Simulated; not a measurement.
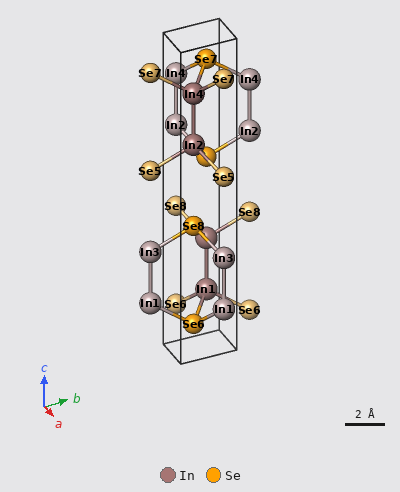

Fig. 1: The structure (ball-and-stick view of the cell of the calculation, seen slightly off an axis; neighbours outside the cell are drawn fainter; atoms are numbered from 1 in the order of the input).

## What a change does: band-structure calculation on InSe

System: InSe (P6₃/mmc, 8 atoms in the cell).
Method of run A: DFT, HSE06, plane waves, PAW, no spin polarisation.

The structure derives from an entry of the Crystallography Open Database. The geometry comes from this level: r2scan-rvv10. Text and figures count atoms from 1; the logs count them from 0 in places.

## Input, run A
```yaml
crystal:
  lattice:
    - [4.0181119023, 0.0, 0.0]
    - [-2.0090559512, 3.4797869827, 0.0]
    - [0.0, 0.0, 16.9256135905]
  atoms:
    - { symbol: In, position: [0.3333333333, 0.6666666667, 0.1677023333] }
    - { symbol: In, position: [0.6666666667, 0.3333333333, 0.6677023333] }
    - { symbol: In, position: [0.3333333333, 0.6666666667, 0.3322976667] }
    - { symbol: In, position: [0.6666666667, 0.3333333333, 0.8322976667] }
    - { symbol: Se, position: [0.3333333333, 0.6666666667, 0.5927860121] }
    - { symbol: Se, position: [0.6666666667, 0.3333333333, 0.0927860121] }
    - { symbol: Se, position: [0.3333333333, 0.6666666667, 0.9072139879] }
    - { symbol: Se, position: [0.6666666667, 0.3333333333, 0.4072139879] }
kpoints:
  mp_grid: { grid: [6, 6, 2] }
  band_path:
    path:
      - [0.0, 0.0, 0.0]
      - [0.5, 0.0, 0.0]
      - [0.3333333333, 0.3333333333, 0.0]
      - [0.0, 0.0, 0.5]
      - [0.5, 0.0, 0.5]
      - [0.3333333333, 0.3333333333, 0.5]
    npoints: 1
hamiltonian:
  xc: hse06
scf:
  occupations: { method: fixed }
  n_extra_bands: 6
output:
  forces: true
  stress: true
  eigenvalues: true
```

Command:
```bash
dft run input.yaml --threads 8 --pin off --max-ram 20275MiB --backend cpu --events-out ev --progress --plain --runs-dir out
```

Hardware: 8 threads of an x86-64 CPU, shared host.

## Output, shortened to warnings, some set-up lines, iterations and results (run A)
```
Warning: output.stress: scf.convergence.dr2_threshold = 1e-7 eV (the SCF's general default) is looser than the 8e-10 eV advised for a printed stress (1e-10 eV for each atom of the cell: 8). What an SCF threshold leaves in a stress goes as its square root, and in the free energy as the threshold itself, and one threshold admits the most on a small cell: of the crystals measured, under no hybrid …
Warning: output.stress: scf.exx.energy_threshold = 1e-6 eV is looser than the 8e-8 eV advised for a stress under a hybrid functional (1e-8 eV for each atom of the cell: 8). Every SCF of the exchange loop can meet its threshold on dr2 while the loop round them stops early: no threshold on dr2 bounds what that leaves in the stress. Set scf.exx.energy_threshold to 8e-8 eV or tighter. The threshold …
Basis set: ecut = 420 eV, 4653 PW (Γ), exchange–correlation on 54×54×240 points (8 copies of the dense FFT grid, shifted against one another)
Symmetry: 24 space group operations
k-points: 14 of 72
Initial density: superposition of atomic densities (neutral atoms: chi_scale 0, normalization atom), corrected by the library's trained network
[...]
SCF iter   1: F=—  HF=-44271.765948 eV  |F-HF|=—  |Δ(HF+E_count)|=         —  Δρ=1.79e-3  dr2=1.96e-2  ethr=1.77e-3  ⟨swp⟩=7.3  Hψ=3708  notcnv=0
SCF iter   2: F=—  HF=-44271.770748 eV  |F-HF|=—  |Δ(HF+E_count)|=   4.80e-3  Δρ=1.48e-3  dr2=3.52e-2  ethr=1.69e-5  ⟨swp⟩=5.4  Hψ=2787  notcnv=0
SCF iter   3: F=—  HF=-44271.764603 eV  |F-HF|=—  |Δ(HF+E_count)|=   6.15e-3  Δρ=3.70e-4  dr2=9.03e-4  ethr=6.98e-7  ⟨swp⟩=4.0  Hψ=4960  notcnv=0
SCF iter   4: F=—  HF=-44271.764628 eV  |F-HF|=—  |Δ(HF+E_count)|=   2.54e-5  Δρ=1.56e-4  dr2=3.43e-5  ethr=6.98e-7  ⟨swp⟩=3.6  Hψ=2164  notcnv=0
SCF iter   5: F=-44271.764718 eV  HF=-44271.764714 eV  |F-HF|=3.72e-6  |Δ(HF+E_count)|=   8.61e-5  Δρ=3.10e-5  dr2=1.42e-6  ethr=2.95e-8  ⟨swp⟩=4.6  Hψ=2597  notcnv=0
[... 14 lines ...]
SCF iter   5: F=-44293.869769 eV  HF=-44293.869769 eV  |F-HF|=1.84e-9  |Δ(HF+E_count)|=   4.03e-8  Δρ=1.27e-6  dr2=2.85e-9  ethr=2.62e-11  ⟨swp⟩=5.0  Hψ=2504  notcnv=0  …
SCF 3 converged in 5 iterations: F = -44293.869769 eV  dr2 = 2.85e-9
SCF iter   1: F=—  HF=-44293.869770 eV  |F-HF|=—  |Δ(HF+E_count)|=         —  Δρ=1.48e-6  dr2=4.06e-9  ethr=3.68e-10  ⟨swp⟩=4.5  Hψ=2044  notcnv=0
SCF iter   2: F=-44293.869770 eV  HF=-44293.869770 eV  |F-HF|=1.53e-10  |Δ(HF+E_count)|=  6.62e-10  Δρ=5.21e-7  dr2=4.65e-10  ethr=3.40e-12  ⟨swp⟩=4.6  Hψ=3457  notcnv=0
SCF 4 converged in 2 iterations: F = -44293.869770 eV  dr2 = 4.65e-10
  Residual-converged pass: ⟨swp⟩=2.0  Hψ=1712  notcnv=0  max |occ|·‖R‖ = 1.0e-6 eV (tolerance 1.1e-6 eV)  dr2=4.62e-10  dr2_onsite=1.12e-10  max |Δocc| = 0.0e0
hybrid outer 3: dexx = +9.308e-10 eV, tail = 1.17e-9 eV, Δε = 7.08e-5 eV (about 1.64e-5 eV left of the loop's levels), ΔF = 2.42e-4 eV/Å (tail 1.40e-4)
NSCF: frozen V_eff on 6 k-points
hybrid SCF converged: 3 outer / 15 inner (+5 warm-up), last move |dexx| = 9.31e-10 eV, tail = 1.17e-9 eV
Stability not checked: this state was not tested for a lower state beside it, because the functional holds exact exchange (a hybrid, or Hartree-Fock), whose exchange loop this test does not read (fock_operator; see scf.lower_state_search)
Free energy (F): -44293.869770 eV
Frozen-core exchange: fock
Harris-Foulkes:  -44293.869770 eV  (|F-HF|=1.53e-10)
Internal energy: -44293.869770 eV  (E = F + TS)
E sigma→0 (E₀):  -44293.869770 eV
Fermi energy:    6.675621 eV
--- Per-component energies (eV) ---
  E_band       = -2130.918544
  E_kinetic    = 1443.487085
  E_local      = -15936.052882  (includes V_loc(G=0)·N_el)
  E_nonlocal   = -915.571662
  E_hartree    = 7350.733371
  E_xc         = -1017.408253
  E_vxc        = -630.551475  (∫ρ·V_xc dr)
  E_exx        = -402.388465  (= α·E_x^exact, valence–valence)
  E_paw        = -24142.449071  (= ΣΔE_a)
  E_vpaw       = 11.083320  (= ΣTr[D̂ρ^β])
  E_aug_tail   = -0.002300  (compensation charges beyond the density's cutoff)
  E_ewald      = -10671.978588
  E_core_change = -2.239005  (= ΣΔE_core)
  E_smearing   = -0.000000  (= −TS)
  E_closure    = -0.000000  (closes the sum)
  Σ components = -44293.869770   (vs F -44293.869770, Δ=0.00e0)
--- Forces (eV/Å), atoms counted from 1 ---
  atom   1  In    -0.00000000    -0.00000000    -0.07227948
  atom   2  In     0.00000000     0.00000000    -0.07227948
  atom   3  In    -0.00000000    -0.00000000     0.07227948
  atom   4  In     0.00000000     0.00000000     0.07227948
  atom   5  Se    -0.00000000     0.00000000     0.11630893
  atom   6  Se     0.00000000    -0.00000000     0.11630893
  atom   7  Se    -0.00000000     0.00000000    -0.11630893
  atom   8  Se     0.00000000    -0.00000000    -0.11630893
  max |Σ_I F_I| component: 4.63e-18 eV/Å
--- Stress (GPa, compression-positive) ---
        0.669054      -0.000000       0.000000
       -0.000000       0.669054       0.000000
        0.000000       0.000000       0.758708
  P = ⅓ Tr σ = 0.6989 GPa (6.989 kbar)
```

The input of run B differs as follows (lines with − go, lines with + come):
```diff
-  xc: hse06
+  xc: pbe0
```

What does this change do to the results?

The total energies belong to different methods, so their difference says nothing on which is more stable or more accurate. The gap on the mesh goes from 1.19 to 1.78 eV. The functional changes from HSE06 to PBE0. The SCF takes 22 iterations against 20.

## Output, shortened to warnings, some set-up lines, iterations and results (run B)
```
Warning: output.stress: scf.convergence.dr2_threshold = 1e-7 eV (the SCF's general default) is looser than the 8e-10 eV advised for a printed stress (1e-10 eV for each atom of the cell: 8). What an SCF threshold leaves in a stress goes as its square root, and in the free energy as the threshold itself, and one threshold admits the most on a small cell: of the crystals measured, under no hybrid …
Warning: output.stress: scf.exx.energy_threshold = 1e-6 eV is looser than the 8e-8 eV advised for a stress under a hybrid functional (1e-8 eV for each atom of the cell: 8). Every SCF of the exchange loop can meet its threshold on dr2 while the loop round them stops early: no threshold on dr2 bounds what that leaves in the stress. Set scf.exx.energy_threshold to 8e-8 eV or tighter. The threshold …
Basis set: ecut = 420 eV, 4653 PW (Γ), exchange–correlation on 54×54×240 points (8 copies of the dense FFT grid, shifted against one another)
Symmetry: 24 space group operations
k-points: 14 of 72
Initial density: superposition of atomic densities (neutral atoms: chi_scale 0, normalization atom), corrected by the library's trained network
[...]
SCF iter   1: F=—  HF=-44271.766574 eV  |F-HF|=—  |Δ(HF+E_count)|=         —  Δρ=1.80e-3  dr2=1.97e-2  ethr=1.77e-3  ⟨swp⟩=7.3  Hψ=3708  notcnv=0
SCF iter   2: F=—  HF=-44271.771346 eV  |F-HF|=—  |Δ(HF+E_count)|=   4.77e-3  Δρ=1.48e-3  dr2=3.55e-2  ethr=1.70e-5  ⟨swp⟩=5.3  Hψ=2806  notcnv=0
SCF iter   3: F=—  HF=-44271.765144 eV  |F-HF|=—  |Δ(HF+E_count)|=   6.20e-3  Δρ=3.71e-4  dr2=9.29e-4  ethr=7.21e-7  ⟨swp⟩=4.0  Hψ=4916  notcnv=0
SCF iter   4: F=—  HF=-44271.765163 eV  |F-HF|=—  |Δ(HF+E_count)|=   1.90e-5  Δρ=1.57e-4  dr2=3.50e-5  ethr=7.21e-7  ⟨swp⟩=3.7  Hψ=2163  notcnv=0
SCF iter   5: F=-44271.765254 eV  HF=-44271.765250 eV  |F-HF|=3.67e-6  |Δ(HF+E_count)|=   8.74e-5  Δρ=3.08e-5  dr2=1.44e-6  ethr=3.02e-8  ⟨swp⟩=4.7  Hψ=2630  notcnv=0
[... 16 lines ...]
SCF iter   7: F=-44290.796717 eV  HF=-44290.796717 eV  |F-HF|=1.89e-10  |Δ(HF+E_count)|=   1.49e-8  Δρ=4.00e-7  dr2=6.81e-10  ethr=2.17e-12 (applied; sched 1.00e-12)  …
SCF 3 converged in 7 iterations: F = -44290.796717 eV  dr2 = 6.81e-10
SCF iter   1: F=—  HF=-44290.796718 eV  |F-HF|=—  |Δ(HF+E_count)|=         —  Δρ=1.34e-6  dr2=3.33e-9  ethr=7.25e-10  ⟨swp⟩=3.9  Hψ=2027  notcnv=0
SCF iter   2: F=-44290.796718 eV  HF=-44290.796718 eV  |F-HF|=2.33e-10  |Δ(HF+E_count)|=   3.41e-9  Δρ=4.47e-7  dr2=6.59e-10  ethr=2.55e-12 (applied; sched 2.52e-12)  …
SCF 4 converged in 2 iterations: F = -44290.796718 eV  dr2 = 6.59e-10
  Residual-converged pass: ⟨swp⟩=2.0  Hψ=1888  notcnv=0  max |occ|·‖R‖ = 6.6e-7 eV (tolerance 7.5e-7 eV)  dr2=6.60e-10  dr2_onsite=3.21e-10  max |Δocc| = 0.0e0
hybrid outer 3: dexx = +1.844e-9 eV, tail = 2.02e-9 eV, Δε = 5.35e-5 eV (about 1.33e-5 eV left of the loop's levels), ΔF = 2.69e-4 eV/Å (tail 2.32e-4)
NSCF: frozen V_eff on 6 k-points
hybrid SCF converged: 3 outer / 17 inner (+5 warm-up), last move |dexx| = 1.84e-9 eV, tail = 2.02e-9 eV
Stability not checked: this state was not tested for a lower state beside it, because the functional holds exact exchange (a hybrid, or Hartree-Fock), whose exchange loop this test does not read (fock_operator; see scf.lower_state_search)
Free energy (F): -44290.796718 eV
Frozen-core exchange: fock
Harris-Foulkes:  -44290.796718 eV  (|F-HF|=2.33e-10)
Internal energy: -44290.796718 eV  (E = F + TS)
E sigma→0 (E₀):  -44290.796718 eV
Fermi energy:    6.350547 eV
--- Per-component energies (eV) ---
  E_band       = -2177.942025
  E_kinetic    = 1443.722314
  E_local      = -15935.113144  (includes V_loc(G=0)·N_el)
  E_nonlocal   = -915.194182
  E_hartree    = 7350.019938
  E_xc         = -980.638095
  E_vxc        = -607.871757  (∫ρ·V_xc dr)
  E_exx        = -450.394051  (= α·E_x^exact, valence–valence)
  E_paw        = -24128.929538  (= ΣΔE_a)
  E_vpaw       = 37.265431  (= ΣTr[D̂ρ^β])
  E_aug_tail   = -0.002299  (compensation charges beyond the density's cutoff)
  E_ewald      = -10671.978588
  E_core_change = -2.289072  (= ΣΔE_core)
  E_smearing   = -0.000000  (= −TS)
  E_closure    = 0.000000  (closes the sum)
  Σ components = -44290.796718   (vs F -44290.796718, Δ=0.00e0)
--- Forces (eV/Å), atoms counted from 1 ---
  atom   1  In    -0.00000000    -0.00000000    -0.07834632
  atom   2  In     0.00000000     0.00000000    -0.07834632
  atom   3  In    -0.00000000    -0.00000000     0.07834632
  atom   4  In     0.00000000     0.00000000     0.07834632
  atom   5  Se     0.00000000     0.00000000     0.13039869
  atom   6  Se    -0.00000000     0.00000000     0.13039869
  atom   7  Se     0.00000000    -0.00000000    -0.13039869
  atom   8  Se    -0.00000000     0.00000000    -0.13039869
  max |Σ_I F_I| component: 2.31e-18 eV/Å
--- Stress (GPa, compression-positive) ---
        0.520802       0.000000       0.000000
       -0.000000       0.520802       0.000000
        0.000000       0.000000       0.627740
  P = ⅓ Tr σ = 0.5564 GPa (5.564 kbar)
```

## The two runs side by side

```tsv
quantity	run A	run B
outcome	converged	converged
free energy per atom (eV)	−5536.7337	−5536.3496
gap on the mesh (eV)	1.19	1.78
pressure (GPa)	0.70	0.56
largest force (eV/Å)	0.116	0.130
SCF iterations	20	22
irreducible k-points	14	14
plane waves at Γ	4653	4653
wall time (shared host)	97 s	94 s
```

For both runs: Warnings: the exchange loop's threshold is looser than advised for the stress; the SCF threshold is looser than advised for the printed stress.
